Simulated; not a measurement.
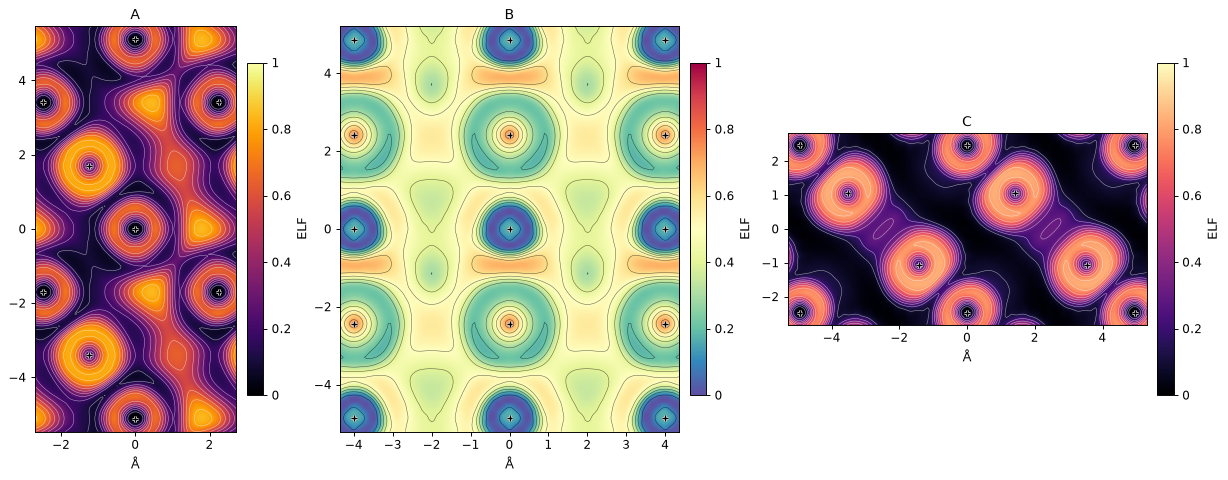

The ELF of 3 systems, each on a plane through atoms (crosses mark nuclei in the plane).

The calculation used DFT PBEsol, scalar-relativistic, plane waves, PAW.

System 1: TaO2, the (001) plane of the conventional cell. Space group P4₂/mnm; a structure from a database of computed crystals, not necessarily the ambient phase.

```
CELL_PARAMETERS angstrom
4.95094 0.00000 0.00000
0.00000 4.95094 0.00000
0.00000 0.00000 2.85082
ATOMIC_POSITIONS crystal
Ta 0.00000 0.00000 0.50000
Ta 0.50000 0.50000 0.00000
O 0.71344 0.28656 0.50000
O 0.28656 0.71344 0.50000
O 0.21344 0.21344 0.00000
O 0.78656 0.78656 0.00000
```

System 2: Al3Ni2, the (010) plane of the conventional cell. Space group P-3m1; a structure from a database of computed crystals, not necessarily the ambient phase; computed without spin polarisation.

System 3: Ti2O, the (110) plane of the conventional cell. Space group P-3m1; computed without spin polarisation.

```xyz
3
Lattice="2.9530 0.0000 0.0000 -1.4765 2.5573 0.0000 0.0000 0.0000 4.7237" Properties=species:S:1:pos:R:3 pbc="T T T"
Ti    1.4765    0.8524    1.2408
Ti    0.0000    1.7049    3.4830
O     0.0000    0.0000    0.0000
```

Which map belongs to which system?

Answer. Panel A is system 3, Ti2O: the plane holds Ti and O. Ti–O (2.11 Å): the ELF peaks at about 0.80 in the valence shell of O, 0.6 Å from its nucleus, and is about 0.10 at the midpoint; no localised pair shows between them. Panel B is system 2, Al3Ni2: the plane holds Al and Ni. Al–Ni (2.42 Å): the ELF is about 0.40 at the midpoint. Panel C is system 1, TaO2: the plane holds Ta and O. Ta–O (2.01 Å): the ELF peaks at about 0.85 in the valence shell of O, 0.6 Å from its nucleus, and drops to about 0.20 between the two atoms (no shared electron pair shows on this line).

Time and hardware: 3 timed runs behind this (PBEsol cell relaxation; inputs of 3 to 6 atoms) took 57 to 92 s of wall time each, on one thread of Arm Neoverse V2 or Intel Xeon Platinum 8488C (Sapphire Rapids). Launch command: `dft run input.yaml --threads 1 --pin off --max-ram 2560MiB --backend cpu --events-out ev --progress --plain --runs-dir out`. The hosts were shared, and the program was a development build.
